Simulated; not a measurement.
A series of calculations on NbRh

## 1. Relaxation

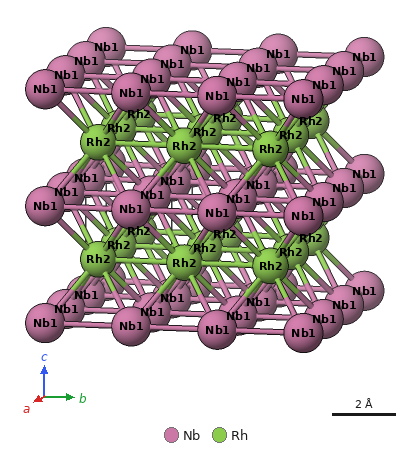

Starting structure of a crystal of NbRh (set up in P4/mmm). Style: ball-and-stick. Shown: the cell of the calculation, repeated 3 × 3 × 2 with one cell outlined, slightly off an axis.

Method: DFT PBE, scalar-relativistic, plane waves, PAW.

The input:
```yaml
crystal:
  lattice:
    - [2.842, 0.0, 0.0]
    - [0.0, 2.842, 0.0]
    - [0.0, 0.0, 3.809]
  atoms:
    - { symbol: Nb, position: [0.0, 0.0, 0.0] }
    - { symbol: Rh, position: [0.5, 0.5, 0.5] }
basis:
  ecutwfc: 420
kpoints:
  mp_grid: { grid: [14, 14, 12] }
hamiltonian:
  xc: pbe
scf:
  occupations: { method: gaussian, width: 0.1 }
output:
  forces: true
  stress: true
  eigenvalues: true
relax:
  adjacent_minimum: "off"
  f_tol: 0.005
  max_steps: 80
  cell: { stress_tol: 0.05 }
```

Where does the relaxation end?

The energy falls by 11.8 meV per atom in 2 accepted moves (4 points after the start). All forces vanish by symmetry, so only the cell relaxes. The pressure goes from 7.55 to −0.04 GPa. The line search rejected the trial step at point 1 of the run, counted from 0. At 1 point the geometry stayed and the basis and grid were re-selected for the new cell (energy shift of 0.2 meV per atom at most each time). The atoms keep their places relative to the cell (all moves are under 0.005 Å). Cell: a = b 2.842 → 2.863 Å (+0.7 %), c 3.809 → 3.874 Å (+1.7 %). Volume +3.2 %. Some distances before and after: Nb1–Rh2 2.769 → 2.802 Å, Nb1–Nb1 2.842 → 2.863 Å, Rh2–Rh2 2.842 → 2.863 Å. The space group stays P4/mmm (No. 123).

History of the run:

```csv
step,"E − E(0), meV/atom","pressure, GPa","volume, Å³/atom",note
0,0.00,7.55,15.383,
1,16.68,-10.15,16.709,rejected
2,-11.49,-0.64,15.919,
3,-11.61,-0.04,15.876,
4,-11.83,-0.04,15.876,"same geometry, new basis"
```

After the run, drawn alike:

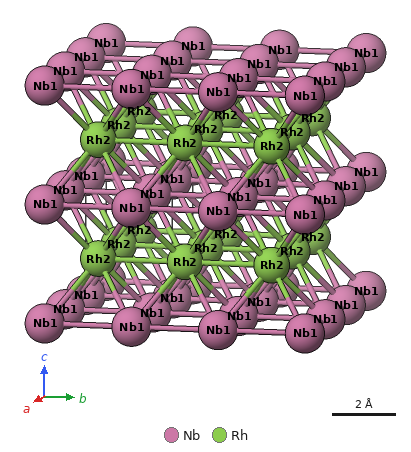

## 2. Relaxation

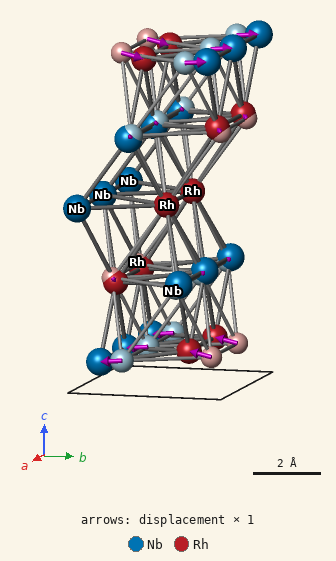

A relaxation of a slab of composition NbRh (cut from the P4/mmm phase). The starting structure is drawn faded, the final one solid; purple arrows show the displacements, at their true length.

The picture is a ball-and-stick view of the 2 × 1 repeat of the cell, outlined in the plane, without the vacuum, seen slightly off an axis.

Case: (1 0 1) slab, atoms relaxed. The slab is the (1 0 1) face of NbRh.

Method: DFT PBE, scalar-relativistic, plane waves, PAW.

Input
```yaml
crystal:
  lattice:
    - [2.8630154168, 0.0, 0.0]
    - [0.0, 4.8167968053, 0.0]
    - [0.0, 0.0, 24.2095548028]
  atoms:
    - { symbol: Nb, position: [0.0, 0.3532894925, 0.3097950401] }
    - { symbol: Rh, position: [0.5, 0.8532894925, 0.3097950401] }
    - { symbol: Nb, position: [0.0, 0.7065789851, 0.40489752] }
    - { symbol: Rh, position: [0.5, 0.2065789851, 0.40489752] }
    - { symbol: Nb, position: [0.0, 0.0598684776, 0.5] }
    - { symbol: Rh, position: [0.5, 0.5598684776, 0.5] }
    - { symbol: Nb, position: [0.0, 0.4131579702, 0.59510248] }
    - { symbol: Rh, position: [0.5, 0.9131579702, 0.59510248] }
    - { symbol: Nb, position: [0.0, 0.7664474627, 0.6902049599] }
    - { symbol: Rh, position: [0.5, 0.2664474627, 0.6902049599] }
basis:
  ecutwfc: 420
kpoints:
  mp_grid: { grid: [12, 7, 1] }
hamiltonian:
  xc: pbe
scf:
  occupations: { method: gaussian, width: 0.1 }
output:
  forces: true
  eigenvalues: true
relax:
  adjacent_minimum: "off"
  f_tol: 0.02
  max_steps: 60
efield:
  axis: 3
  dipole_correction: true
```

### Describe the change and its energy.

After 10 geometry steps the energy has fallen by 0.257 eV per cell of the calculation. The largest force component goes from 0.47 to 0.0058 eV/Å. The largest moves relative to the layer's centre, 0.72 Å, are those of Rh2 and Rh10. Rh10 goes at 77° to the normal (−c side). By element the largest moves are Rh 0.72 Å, Nb 0.69 Å. The cell stays as it was. Near-neighbour distances that change, for instance: Nb1–Nb3 2.863 → 3.497 Å, Rh2–Rh4 2.863 → 3.218 Å, Nb1–Rh4 2.802 → 2.657 Å, Nb3–Nb5 2.863 → 2.729 Å.

## 3. A change

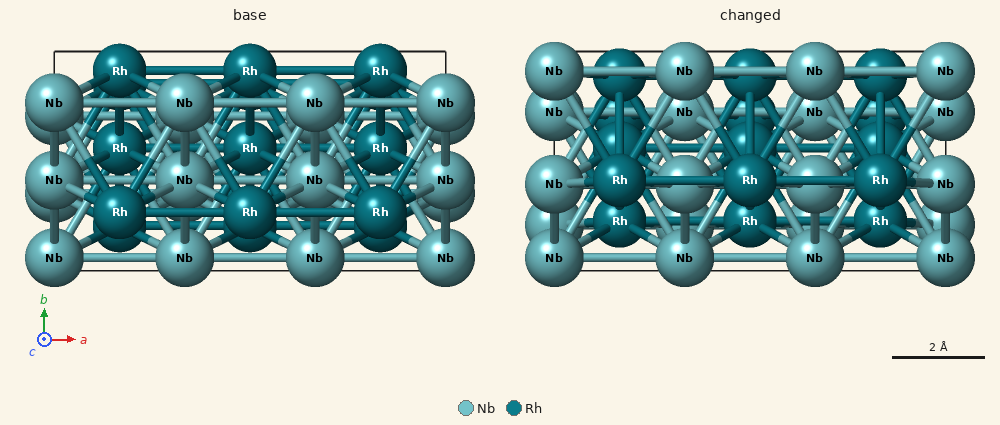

Left: a (1 0 1) slab of NbRh as cut from the relaxed bulk. Right: the same structure after one change, at the same scale. A ball-and-stick model of the 3 × 1 repeat of the cell, outlined in the plane, without the vacuum, seen along the c axis.

Theory: DFT PBE, scalar-relativistic, plane waves, PAW. Set-up: plane-wave cutoff 420 eV; occupations gaussian; smearing width 0.1 eV; no spin polarisation. The k-mesh is chosen for each cell (12×7×15, 12×7×1).

The atoms of the slab are relaxed at the bulk's in-plane cell.

**How do the computed properties respond?**

The surface energy (mean of the two faces) falls from 2.29 to 2.14 J/m². The top spacing, between the NbRh and NbRh planes, goes from 2.30 to 2.24 Å (−2.7 %), the bottom one (NbRh to NbRh) from 2.30 to 2.24 Å (−2.7 %). The top plane rumples by 0.22 Å. The work function of the top face goes from 4.61 to 4.25 eV. The lattice vectors keep their values. The largest moves relative to the layer's centre, 0.72 Å, are those of Rh atoms. By element the largest moves are Rh 0.72 Å, Nb 0.69 Å. Some distances before and after: Rh–Rh 3.874 → 3.067 Å, Nb–Nb 2.863 → 2.729 to 3.497 Å, Rh–Rh 2.863 → 2.863 to 3.218 Å, Nb–Rh 2.802 → 2.657 to 2.934 Å.

Wall-clock times, where recorded: PBE cell relaxation (2 atoms), 47 s on one thread of Arm Neoverse V1; PBE single point (2 runs, 2 to 10 atoms), 13 s to 1.8 min each on one thread (processor not recorded); PBE relaxation (10 atoms), 23 min on one thread (processor not recorded). The times give a sense of scale, and aren't a controlled comparison. Some hosts were shared, so the times are rough. The program was a development build.
